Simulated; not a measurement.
AgO

Input

```
crystal:
  lattice:
    - [5.7529271871, 0.0, -0.0355780708]
    - [0.0, 3.5344048325, 0.0]
    - [-1.6675667444, 0.0, 5.25630024]
  atoms:
    - { symbol: Ag, position: [0.0, 0.0, 0.0] }
    - { symbol: Ag, position: [0.0, 0.5, 0.5] }
    - { symbol: Ag, position: [0.5, 0.0, 0.5] }
    - { symbol: Ag, position: [0.5, 0.5, 0.0] }
    - { symbol: O, position: [0.2913712742, 0.330587708, 0.2167147729] }
    - { symbol: O, position: [0.7086287258, 0.830587708, 0.2832852271] }
    - { symbol: O, position: [0.7086287258, 0.669412292, 0.7832852271] }
    - { symbol: O, position: [0.2913712742, 0.169412292, 0.7167147729] }
basis:
  ecutwfc: 500
kpoints:
  mp_grid: { grid: [6, 10, 8] }
  band_path:
    path:
      - [0.0, 0.0, 0.0]
      - [0.0, 0.5, 0.0]
      - [0.0, 0.5, 0.5]
      - [0.0, 0.0, 0.5]
      - [-0.5, 0.0, 0.5]
      - [-0.5, 0.5, 0.5]
      - [-0.5, 0.5, 0.0]
      - [-0.5, 0.0, 0.0]
      - [0.257812, 0.174479, -0.341146]
    npoints: 1
hamiltonian:
  xc: r2scan
scf:
  occupations: { method: gaussian, width: 0.01 }
  n_extra_bands: 7
output:
  forces: true
  stress: true
  eigenvalues: true
  write_density: true
  write_potential: true
  elf: true
  volumetric_format: npy
```

Run with:

```sh
dft run input.yaml --threads 4 --pin off --max-ram 10240MiB --backend cpu --events-out ev --progress --plain --runs-dir out
```

Below, planes, directions and counts refer to the conventional cell (a = 5.75 Å, b = 3.53 Å, c = 5.51 Å, α = 90.00°, β = 107.96°, γ = 90.00°).

Space group P2₁/c; computed pressure about 2 GPa in this cell.

Theory: DFT r2SCAN, scalar-relativistic, plane waves, PAW.

The density is the valence pseudo-density of a PAW calculation; it isn't the true density close to the nuclei.

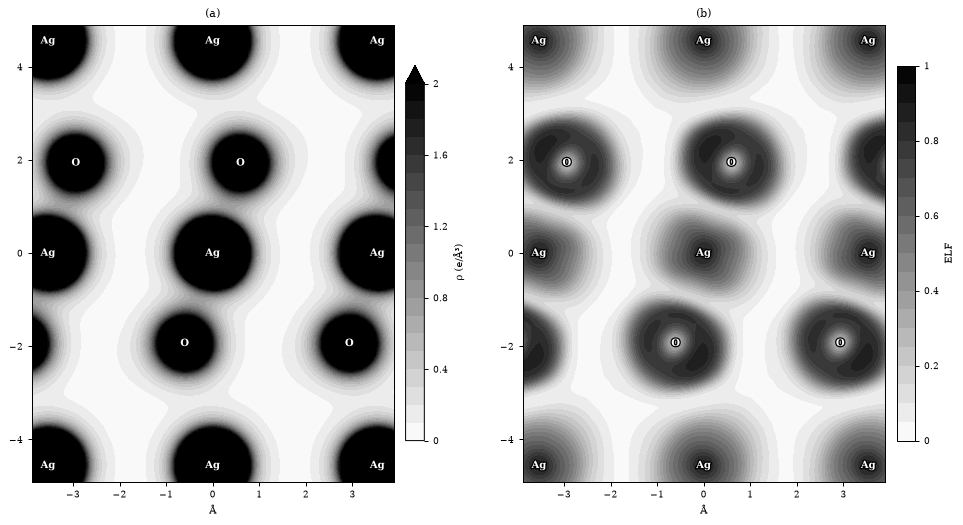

Figure 1. (a) valence charge density (pseudo); (b) ELF on the (101) plane of the conventional cell.

Question: What does the map show?

Answer: Atoms in the plane: Ag and O. Ag–O (2.03 Å): the density is about 0.76 e/Å³ at the midpoint; the ELF peaks at about 0.80 in the valence shell of O, 0.6 Å from its nucleus, and is about 0.20 at the midpoint; no shared electron pair shows on this line. Between the atoms the lowest density in this plane is 0.04 e/Å³. The features right at Ag lie inside the PAW spheres, where the map follows smoothed inner orbitals and isn't to be read closely.

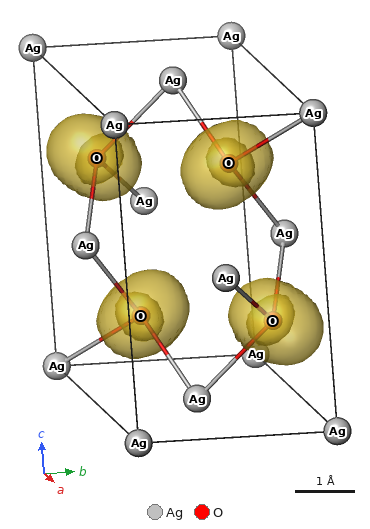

Figure 2. Isosurface of the electron localisation function at 0.75 (yellow), seen slightly off an axis. Core shells and regions of very low density are left out. Sticks mark near contacts.

Question: Where are the electrons localised?

Answer: At this value the surface marks out four regions wrapped around O (the valence shell of each), counted in one cell of 8 atoms. Any copies at cell faces, edges or corners count once. Profiles from the grid: Ag–O (2.02 Å): the ELF peaks at about 0.80 in the valence shell of O, 0.6 Å from its nucleus, and is about 0.20 at the midpoint (no shared electron pair shows on this line). Ag–O (2.09 Å): the ELF peaks at about 0.85 in the valence shell of O, 0.6 Å from its nucleus, and drops to about 0.15 between the two atoms (no shared electron pair shows on this line).

Run time: the run behind this (8 atoms in its input) needed 90 s of wall time on 4 threads of Intel Xeon at 2.5 GHz (Skylake/Cascade Lake), with a peak memory of 1.2 GiB. The host was shared, and the program was a development build.
